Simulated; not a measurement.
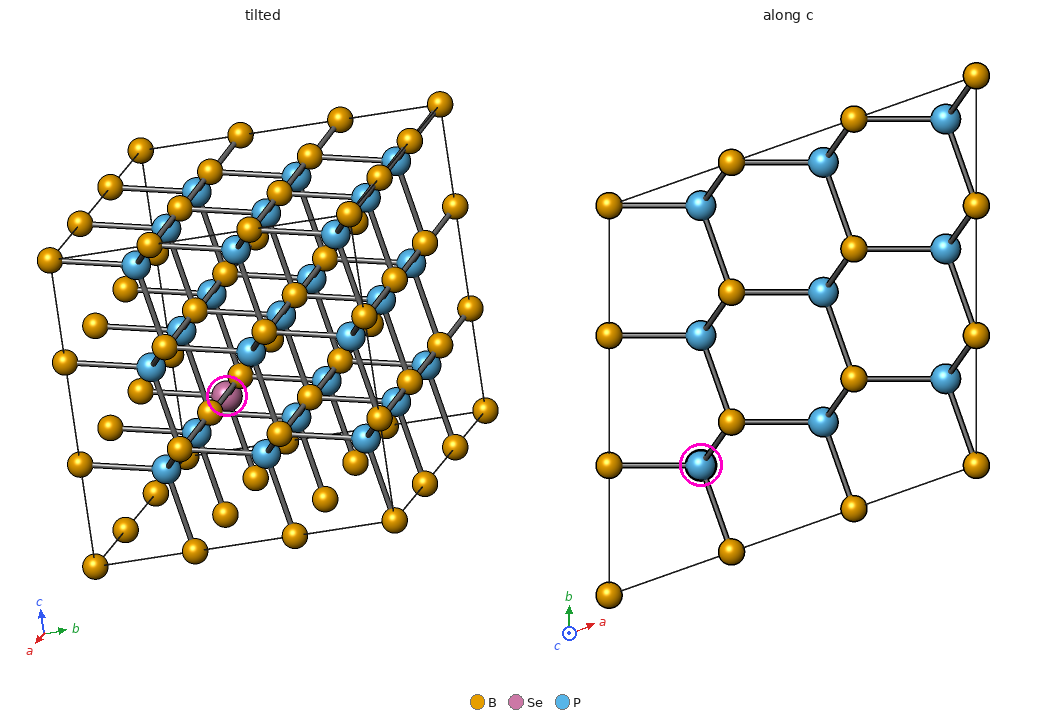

A ball-and-stick rendering, viewed slightly off an axis and along the c axis. The simulation cell is outlined; an atom on or near a face, edge or corner is repeated at each equivalent position.

The cell is given by a = 9.61 Å, b = 9.61 Å, c = 9.61 Å, α = 60.00°, β = 60.00°, γ = 60.00°.

Contacts drawn as bonds: B–P up to 2.22 Å, B–Se up to 2.37 Å (cut-off distances).

The composition is B27P26Se.

Q: Identify the Bravais lattice.

A: Face-centred cubic.

Q: Name the atom inside the ring and give its neighbours.

A: It is the only selenium atom in the cell, bonded to four B in a tetrahedral arrangement at about 2.0 Å.

Q: Give the coordination environment of P.

A: Each P has four B in a tetrahedral arrangement at about 2.0 Å.

Q: Is the bonded network molecular, chain-like, layered or three-dimensional?

A: The bonds build a three-dimensional framework.

Provenance: a structure listed in the Materials Project, repeated into a supercell with a point defect put in. Earlier steps of the study may have refined or changed the cell and positions. A calculation with the program used it as input.

At this level of theory the cell isn't at rest (force components up to 1.0 eV/Å), so its distances can differ from those at equilibrium, the more so the softer the solid.

The run behind this (54 atoms in its input) took 1.7 min (wall time) on one thread of Arm Neoverse V1. The command was `dft run input.yaml --threads 1 --pin off --max-ram 3072MiB --backend cpu --events-out ev --progress --plain --runs-dir out`. The host was shared, so the time is rough. The program was a development build.
